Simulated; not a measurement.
System: a slab cut from Be₅Au (slab content Be₂₀Au₄), space group F-43m (No. 216).

The given structure:
```yaml
crystal:
  lattice:
    - [0.00000, 3.05660, 3.05660]
    - [3.05660, 0.00000, 3.05660]
    - [3.05660, 3.05660, 0.00000]
  atoms:
    - { symbol: Be, position: [0.37530, 0.87400, 0.37530] }
    - { symbol: Be, position: [0.37530, 0.37530, 0.87400] }
    - { symbol: Be, position: [0.37530, 0.37530, 0.37530] }
    - { symbol: Be, position: [0.87400, 0.37530, 0.37530] }
    - { symbol: Be, position: [0.75000, 0.75000, 0.75000] }
    - { symbol: Au, position: [0.00000, 0.00000, 0.00000] }
```

Calculation: spacing and rumpling of the atomic planes of a slab cut from the relaxed bulk cell along the Miller plane (conventional indices), bottom to top, after all atoms relax, plane waves with PAW datasets, Γ-centred k mesh. Level: PBE, no spin polarisation.

```
                               setting             value
space group in which the indices count               216
                        Miller index h                 1
                        Miller index k                 0
                        Miller index l                 0
                             top plane                Au
                          bottom plane                Be
                                planes                16
                          surface cell            (1, 1)
                 slab thickness as cut           11.46 Å
                                vacuum              15 Å
                          surface area          18.69 Å²
                             surface a           4.323 Å
                             surface b           4.323 Å
                         surface angle              90 °
                            slab atoms                24
                           wave cutoff            420 eV
                                k mesh             8×8×1
                           occupations          Gaussian
                        smearing width            0.1 eV
                              boundary  dipole corrected
```

What does the calculation give for the spacing change of each pair of planes? The cases: 1–2; 2–3; 3–4; 4–5; 5–6; 6–7; 7–8; 8–9; 9–10; 10–11; 11–12; 12–13; 13–14; 14–15; 15–16.

The least value, −0.326 Å, is that of 15–16, and the largest, 0.251 Å, that of 3–4. In rising order: 15–16 (−0.326), 4–5 (−0.195), 1–2 (−0.169), 14–15 (−0.121), 5–6 (−0.033), 9–10 (−0.025), 11–12 (−0.023), 12–13 (−0.010), 7–8 (−0.004), 8–9 (0.016), 2–3 (0.025), 10–11 (0.026), 6–7 (0.095), 13–14 (0.211), 3–4 (0.251), in Å. The spacing to next, in Å, is 0.597 for 1–2, 0.791 for 2–3, 1.013 for 3–4, 0.567 for 4–5, 0.733 for 5–6, 0.861 for 6–7, 0.758 for 7–8, 0.778 for 8–9, 0.741 for 9–10, 0.792 for 10–11, 0.740 for 11–12, 0.753 for 12–13, 0.977 for 13–14, 0.645 for 14–15 and 0.436 for 15–16. The content of the two planes is Be2 and Be for 1–2, Be and Be2 for 2–3, Be2 and Au for 3–4, Au and Be2 for 4–5, Be2 and Be for 5–6, Be and Be2 for 6–7, Be2 and Au for 7–8, Au and Be2 for 8–9, Be2 and Be for 9–10, Be and Be2 for 10–11, Be2 and Au for 11–12, Au and Be2 for 12–13, Be2 and Be for 13–14, Be and Be2 for 14–15 and Be2 and Au for 15–16.

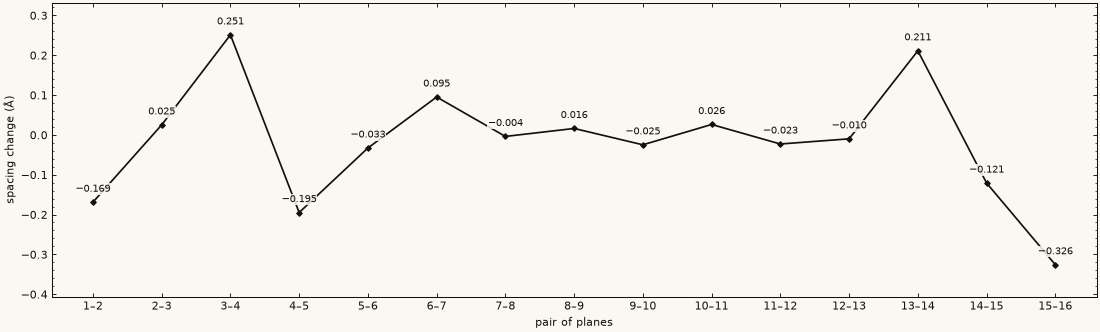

Note: k mesh lowers the symmetry in the bulk run; no spin-orbit coupling, which matters for these elements; xc potential rough in thin density.

Wall times: PBE cell relaxation (6 atoms), 5.4 s; PBE single point (2 runs, 6 to 24 atoms), 4.3 to 45 s each; PBE relaxation (24 atoms), 2.9 min. They ran on 4 threads of Arm Neoverse V2. Launch command: `dft run input.yaml --threads 4 --pin off --max-ram 10240MiB --backend cpu --events-out ev --progress --plain --runs-dir out`. This isn't a like-for-like benchmark. The hosts were shared, and the program was a development build.
